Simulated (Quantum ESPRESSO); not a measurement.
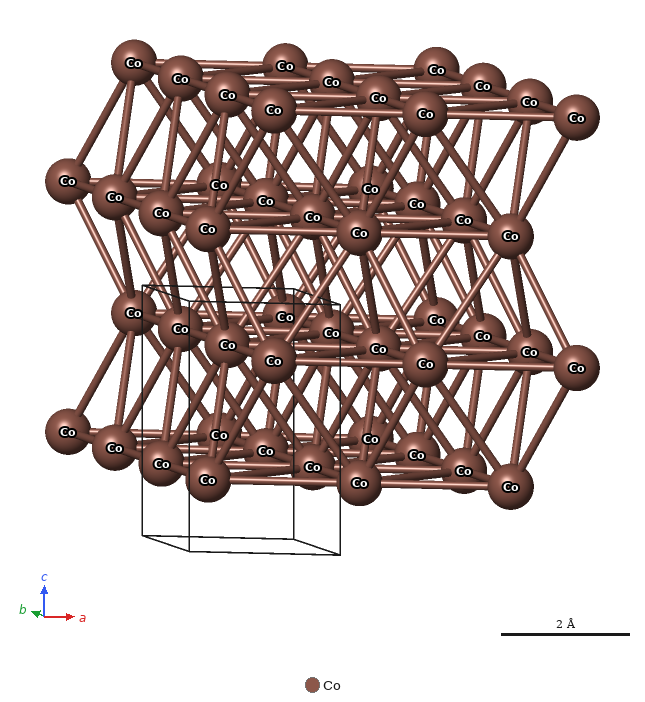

Figure 1. The input geometry (ball-and-stick view of the cell of the calculation, repeated 3 × 4 × 2, seen slightly off an axis).

Single-point calculation, with input and output: Co

The run: single-point calculation of Co (P6₃/mmc, 2 atoms in the cell). Method and program: Kohn-Sham DFT of a periodic cell, LDA, PseudoDojo 0.4.1 SR LDA standard, spin-polarised (Quantum ESPRESSO 7.5).

The structure derives from a Materials Project entry. The volume is scaled by 0.94.

**The program's output**
```
This program is part of the open-source Quantum ESPRESSO suite
     for quantum simulation of materials; please cite
         "P. Giannozzi et al., J. Phys.:Condens. Matter 21 395502 (2009);
         "P. Giannozzi et al., J. Phys.:Condens. Matter 29 465901 (2017);
         "P. Giannozzi et al., J. Chem. Phys. 152 154105 (2020);
          URL
     in publications or presentations arising from this work. More details at

     Message from routine setup:
     using ibrav=0 with symmetry is DISCOURAGED, use correct ibrav instead

     G-vector sticks info
     --------------------
     sticks:   dense  smooth     PW     G-vecs:    dense   smooth      PW
     Sum         559     559    163                17189    17189    2803

     Using Slab Decomposition

     bravais-lattice index     =            0
     lattice parameter (alat)  =       4.5760  a.u.
     unit-cell volume          =     134.9900 (a.u.)^3
     number of atoms/cell      =            2
     number of atomic types    =            1
     number of electrons       =        34.00
     number of Kohn-Sham states=           28
     kinetic-energy cutoff     =      96.0000  Ry
     charge density cutoff     =     384.0000  Ry
     scf convergence threshold =      4.0E-10
     mixing beta               =       0.3000
     number of iterations used =            8  plain     mixing
     Exchange-correlation= SLA  PW   NOGX NOGC
                           (   1   4   0   0   0   0   0)

     celldm(1)=   4.576041  celldm(2)=   0.000000  celldm(3)=   0.000000
     celldm(4)=   0.000000  celldm(5)=   0.000000  celldm(6)=   0.000000

     crystal axes: (cart. coord. in units of alat)
               a(1) = (   1.000000   0.000000   0.000000 )
               a(2) = (  -0.500000   0.866025   0.000000 )
               a(3) = (   0.000000   0.000000   1.626676 )

     reciprocal axes: (cart. coord. in units 2 pi/alat)
               b(1) = (  1.000000  0.577350 -0.000000 )
               b(2) = (  0.000000  1.154701  0.000000 )
               b(3) = (  0.000000 -0.000000  0.614750 )

     PseudoPot. # 1 for Co read from file:
     Co.upf
     Pseudo is Norm-conserving + core correction, Zval = 17.0
     Generated using ONCVPSP code by D. R. Hamann
     Using radial grid of 1372 points,  6 beta functions with:
                l(1) =   0
                l(2) =   0
                l(3) =   1
                l(4) =   1
                l(5) =   2
                l(6) =   2

     atomic species   valence    mass     pseudopotential
     Co               17.00    58.93320     Co( 1.00)

     Starting magnetic structure
     atomic species   magnetization
     Co              0.118

     24 Sym. Ops., with inversion, found (12 have fractional translation)

   Cartesian axes

     site n.     atom                  positions (alat units)
         1        Co     tau(   1) = (   0.5000000   0.2886751   1.2200074  )
         2        Co     tau(   2) = (  -0.0000000   0.5773503   0.4066691  )

     number of k points=    56  Fermi-Dirac smearing, width (Ry)=  0.0037
                       cart. coord. in units 2pi/alat
        k(    1) = (   0.0000000   0.0000000   0.0000000), wk =   0.0016667
        k(    2) = (   0.0000000   0.0000000   0.1024584), wk =   0.0033333
        k(    3) = (   0.0000000   0.0000000   0.2049168), wk =   0.0033333
        k(    4) = (   0.0000000   0.0000000  -0.3073752), wk =   0.0016667
        k(    5) = (   0.0000000   0.1154701   0.0000000), wk =   0.0100000
        k(    6) = (   0.0000000   0.1154701   0.1024584), wk =   0.0200000
        k(    7) = (   0.0000000   0.1154701   0.2049168), wk =   0.0200000
        k(    8) = (   0.0000000   0.1154701  -0.3073752), wk =   0.0100000
        k(    9) = (   0.0000000   0.2309401   0.0000000), wk =   0.0100000
        k(   10) = (   0.0000000   0.2309401   0.1024584), wk =   0.0200000
        k(   11) = (   0.0000000   0.2309401   0.2049168), wk =   0.0200000
        k(   12) = (   0.0000000   0.2309401  -0.3073752), wk =   0.0100000
        k(   13) = (   0.0000000   0.3464102   0.0000000), wk =   0.0100000
        k(   14) = (   0.0000000   0.3464102   0.1024584), wk =   0.0200000
        k(   15) = (   0.0000000   0.3464102   0.2049168), wk =   0.0200000
        k(   16) = (   0.0000000   0.3464102  -0.3073752), wk =   0.0100000
        k(   17) = (   0.0000000   0.4618802   0.0000000), wk =   0.0100000
        k(   18) = (   0.0000000   0.4618802   0.1024584), wk =   0.0200000
        k(   19) = (   0.0000000   0.4618802   0.2049168), wk =   0.0200000
        k(   20) = (   0.0000000   0.4618802  -0.3073752), wk =   0.0100000
        k(   21) = (   0.0000000  -0.5773503   0.0000000), wk =   0.0050000
        k(   22) = (   0.0000000  -0.5773503   0.1024584), wk =   0.0100000
        k(   23) = (   0.0000000  -0.5773503   0.2049168), wk =   0.0100000
        k(   24) = (   0.0000000  -0.5773503  -0.3073752), wk =   0.0050000
        k(   25) = (   0.1000000   0.1732051   0.0000000), wk =   0.0100000
        k(   26) = (   0.1000000   0.1732051   0.1024584), wk =   0.0200000
        k(   27) = (   0.1000000   0.1732051   0.2049168), wk =   0.0200000
        k(   28) = (   0.1000000   0.1732051  -0.3073752), wk =   0.0100000
        k(   29) = (   0.1000000   0.2886751   0.0000000), wk =   0.0200000
        k(   30) = (   0.1000000   0.2886751   0.1024584), wk =   0.0400000
        k(   31) = (   0.1000000   0.2886751   0.2049168), wk =   0.0400000
        k(   32) = (   0.1000000   0.2886751  -0.3073752), wk =   0.0200000
        k(   33) = (   0.1000000   0.4041452   0.0000000), wk =   0.0200000
        k(   34) = (   0.1000000   0.4041452   0.1024584), wk =   0.0400000
        k(   35) = (   0.1000000   0.4041452   0.2049168), wk =   0.0400000
        k(   36) = (   0.1000000   0.4041452  -0.3073752), wk =   0.0200000
        k(   37) = (   0.1000000   0.5196152   0.0000000), wk =   0.0200000
        k(   38) = (   0.1000000   0.5196152   0.1024584), wk =   0.0400000
        k(   39) = (   0.1000000   0.5196152   0.2049168), wk =   0.0400000
        k(   40) = (   0.1000000   0.5196152  -0.3073752), wk =   0.0200000
        k(   41) = (   0.2000000   0.3464102   0.0000000), wk =   0.0100000
        k(   42) = (   0.2000000   0.3464102   0.1024584), wk =   0.0200000
        k(   43) = (   0.2000000   0.3464102   0.2049168), wk =   0.0200000
        k(   44) = (   0.2000000   0.3464102  -0.3073752), wk =   0.0100000
        k(   45) = (   0.2000000   0.4618802   0.0000000), wk =   0.0200000
        k(   46) = (   0.2000000   0.4618802   0.1024584), wk =   0.0400000
        k(   47) = (   0.2000000   0.4618802   0.2049168), wk =   0.0400000
        k(   48) = (   0.2000000   0.4618802  -0.3073752), wk =   0.0200000
        k(   49) = (   0.2000000   0.5773503   0.0000000), wk =   0.0100000
        k(   50) = (   0.2000000   0.5773503   0.1024584), wk =   0.0200000
        k(   51) = (   0.2000000   0.5773503   0.2049168), wk =   0.0200000
        k(   52) = (   0.2000000   0.5773503  -0.3073752), wk =   0.0100000
        k(   53) = (   0.3000000   0.5196152   0.0000000), wk =   0.0100000
        k(   54) = (   0.3000000   0.5196152   0.1024584), wk =   0.0200000
        k(   55) = (   0.3000000   0.5196152   0.2049168), wk =   0.0200000
        k(   56) = (   0.3000000   0.5196152  -0.3073752), wk =   0.0100000

     Dense  grid:    17189 G-vectors     FFT dimensions: (  30,  30,  48)

     Generating pointlists ...
     new r_m :   0.4114 (alat units)  1.8828 (a.u.) for type    1

     Initial potential from superposition of free atoms

     starting charge      33.9995, renormalised to      34.0000
     Starting wfcs are   20 randomized atomic wfcs +    8 random wfcs

     Self-consistent Calculation

     iteration #  1     ecut=    96.00 Ry     beta= 0.30
     Davidson diagonalization with overlap
     ethr =  1.00E-02,  avg # of iterations =  4.2

     Threshold (ethr) on eigenvalues was too large:
     Diagonalizing with lowered threshold

     Davidson diagonalization with overlap
     ethr =  1.27E-04,  avg # of iterations =  2.0

     total energy              =    -611.31927317 Ry
     estimated scf accuracy    <       0.04407228 Ry

     total magnetization       =     3.11 Bohr mag/cell
     absolute magnetization    =     3.17 Bohr mag/cell

     iteration #  2     ecut=    96.00 Ry     beta= 0.30
     Davidson diagonalization with overlap
     ethr =  1.30E-04,  avg # of iterations =  1.0

     total energy              =    -611.32596768 Ry
     estimated scf accuracy    <       0.01306994 Ry

     total magnetization       =     3.08 Bohr mag/cell
     absolute magnetization    =     3.16 Bohr mag/cell

     iteration #  3     ecut=    96.00 Ry     beta= 0.30
     Davidson diagonalization with overlap
     ethr =  3.84E-05,  avg # of iterations =  1.0

     total energy              =    -611.32849745 Ry
     estimated scf accuracy    <       0.00532889 Ry

     total magnetization       =     3.04 Bohr mag/cell
     absolute magnetization    =     3.15 Bohr mag/cell

     iteration #  4     ecut=    96.00 Ry     beta= 0.30
     Davidson diagonalization with overlap
     ethr =  1.57E-05,  avg # of iterations =  1.1

     total energy              =    -611.32883083 Ry
     estimated scf accuracy    <       0.00002830 Ry

     total magnetization       =     2.97 Bohr mag/cell
     absolute magnetization    =     3.14 Bohr mag/cell

     iteration #  5     ecut=    96.00 Ry     beta= 0.30
     Davidson diagonalization with overlap
     ethr =  8.32E-08,  avg # of iterations =  2.2

     total energy              =    -611.32884191 Ry
     estimated scf accuracy    <       0.00000681 Ry

     total magnetization       =     2.96 Bohr mag/cell
     absolute magnetization    =     3.14 Bohr mag/cell

     iteration #  6     ecut=    96.00 Ry     beta= 0.30
     Davidson diagonalization with overlap
     ethr =  2.00E-08,  avg # of iterations =  1.2

     total energy              =    -611.32884405 Ry
     estimated scf accuracy    <       0.00000072 Ry

     total magnetization       =     2.96 Bohr mag/cell
     absolute magnetization    =     3.13 Bohr mag/cell

     iteration #  7     ecut=    96.00 Ry     beta= 0.30
     Davidson diagonalization with overlap
     ethr =  2.13E-09,  avg # of iterations =  1.0

     total energy              =    -611.32884415 Ry
     estimated scf accuracy    <       0.00000011 Ry

     total magnetization       =     2.95 Bohr mag/cell
     absolute magnetization    =     3.13 Bohr mag/cell

     iteration #  8     ecut=    96.00 Ry     beta= 0.30
     Davidson diagonalization with overlap
     ethr =  3.28E-10,  avg # of iterations =  1.0

     total energy              =    -611.32884421 Ry
     estimated scf accuracy    <       0.00000002 Ry

     total magnetization       =     2.95 Bohr mag/cell
     absolute magnetization    =     3.13 Bohr mag/cell

     iteration #  9     ecut=    96.00 Ry     beta= 0.30
     Davidson diagonalization with overlap
     ethr =  5.91E-11,  avg # of iterations =  1.5

     total energy              =    -611.32884422 Ry
     estimated scf accuracy    <          7.6E-09 Ry

     total magnetization       =     2.95 Bohr mag/cell
     absolute magnetization    =     3.13 Bohr mag/cell

     iteration # 10     ecut=    96.00 Ry     beta= 0.30
     Davidson diagonalization with overlap
     ethr =  2.23E-11,  avg # of iterations =  1.5

     Magnetic moment per site  (integrated on atomic sphere of radius R)
     atom   1 (R=0.411)  charge= 15.5532  magn=  1.5176
     atom   2 (R=0.411)  charge= 15.5532  magn=  1.5176

     End of self-consistent calculation

     Number of k-points >= 100: set verbosity='high' to print the bands.

     the Fermi energy is    20.6271 ev

!    total energy              =    -611.32884422 Ry
     estimated scf accuracy    <          3.2E-10 Ry
     smearing contrib. (-TS)   =      -0.00105323 Ry
     internal energy E=F+TS    =    -611.32779099 Ry

     The total energy is F=E-TS. E is the sum of the following terms:
     one-electron contribution =    -233.59247653 Ry
     hartree contribution      =     143.53644684 Ry
     xc contribution           =    -111.26468045 Ry
     ewald contribution        =    -410.00708085 Ry

     total magnetization       =     2.95 Bohr mag/cell
     absolute magnetization    =     3.13 Bohr mag/cell

     convergence has been achieved in  10 iterations

     Forces acting on atoms (cartesian axes, Ry/au):

     atom    1 type  1   force =     0.00000000   -0.00000000    0.00000000
     atom    2 type  1   force =    -0.00000000   -0.00000000    0.00000000

     Total force =     0.000000     Total SCF correction =     0.000000

     Computing stress (Cartesian axis) and pressure

          total   stress  (Ry/bohr**3)                   (kbar)     P=       -6.25
   0.00002900   0.00000000   0.00000000            4.27        0.00        0.00
   0.00000000   0.00002900   0.00000000            0.00        4.27        0.00
   0.00000000  -0.00000000  -0.00018543            0.00       -0.00      -27.28

=------------------------------------------------------------------------------=
   JOB DONE.
=------------------------------------------------------------------------------=
```

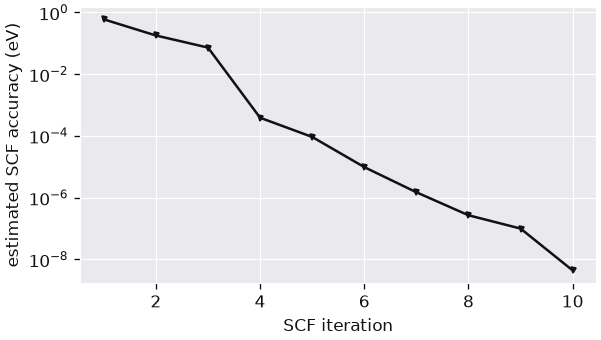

Figure 2. Convergence of the self-consistent field: estimated SCF accuracy against the iteration. The field takes 10 iterations in all.

The run was set up as follows.

**Input file**
```
&CONTROL
  calculation = 'scf'
  prefix = 'pwscf'
  outdir = './tmp'
  pseudo_dir = './pseudo'
  tprnfor = .true.
  tstress = .true.
  disk_io = 'nowf'
/
&SYSTEM
  ibrav = 0
  nat = 2
  ntyp = 1
  ecutwfc = 96
  nbnd = 28
  occupations = 'smearing'
  smearing = 'fd'
  degauss = 0.00367493
  nspin = 2
  starting_magnetization(1) = 0.1176
/
&ELECTRONS
  conv_thr = 4d-10
  electron_maxstep = 120
  mixing_beta = 0.3
/
ATOMIC_SPECIES
Co    58.9332 Co.upf
CELL_PARAMETERS angstrom
   2.4215367659    0.0000000000    0.0000000000
  -1.2107683830    2.0971123555    0.0000000000
   0.0000000000    0.0000000000    3.9390568819
ATOMIC_POSITIONS crystal
Co     0.6666666667    0.3333333333    0.7500000000
Co     0.3333333333    0.6666666667    0.2500000000
K_POINTS automatic
10 10 6 0 0 0
```

Run as:
```bash
OMP_NUM_THREADS=1 pw.x -in pw.in > pw.out
```

**Key numbers**

```json
{"quantity": "outcome", "value": "converged"}
{"quantity": "space group (tolerance 0.01 Å)", "value": "P6₃/mmc (194)"}
{"quantity": "electrons treated", "value": "34"}
{"quantity": "free energy", "value": "−8317.5527 eV"}
{"quantity": "Fermi energy", "value": "20.627 eV"}
{"quantity": "gap on the k-point mesh", "value": "none (metallic)"}
{"quantity": "net moment of the cell", "value": "2.95 μB"}
{"quantity": "integrated absolute moment", "value": "3.13 μB"}
{"quantity": "pressure", "value": "−0.62 GPa"}
{"quantity": "largest force (length of the vector)", "value": "under 0.001 eV/Å"}
{"quantity": "hardware", "value": "1 thread of Intel Xeon @ 2.70GHz, 189 GiB of memory available, shared host"}
{"quantity": "wall time", "value": "69 s"}
{"quantity": "peak memory", "value": "0.16 GiB"}
```
